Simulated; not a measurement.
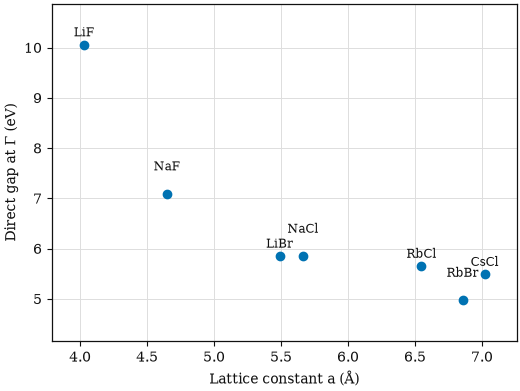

Direct gap at Γ, for seven rocksalt crystals against the lattice constant, each in its database cell. All by LAPW with r2SCAN, without spin-orbit coupling, no moments; potentials: all-electron LAPW.

> Does the value at Γ follow the lattice constant?

Loosely: it tends to fall by about 1.3 eV per Å (correlation −0.87). More than one element changes from compound to compound, so size isn't the only cause. The lowest value is 4.97 eV (RbBr) and the highest 10.06 eV (LiF).

| compound | a (Å) | k mesh | Γ (eV) |
| --- | --- | --- | --- |
| LiF | 4.028 | 10×10×10 | 10.06 |
| NaF | 4.647 | 10×10×10 | 7.09 |
| LiBr | 5.489 | 8×8×8 | 5.85 |
| NaCl | 5.663 | 8×8×8 | 5.84 |
| RbCl | 6.548 | 6×6×6 | 5.65 |
| RbBr | 6.855 | 6×6×6 | 4.97 |
| CsCl | 7.020 | 8×8×8 | 5.49 |

LDA, GGA and most meta-GGA functionals understate gaps. Spin-orbit coupling is left out, which matters for Cs and Br. The usual form of CsCl is CsCl-type.

Cost: 7 timed runs behind this (inputs of 2 atoms) took 5.7 to 13 s of wall time each (median 6.9 s), on one thread (processor not recorded). The program was a development build.
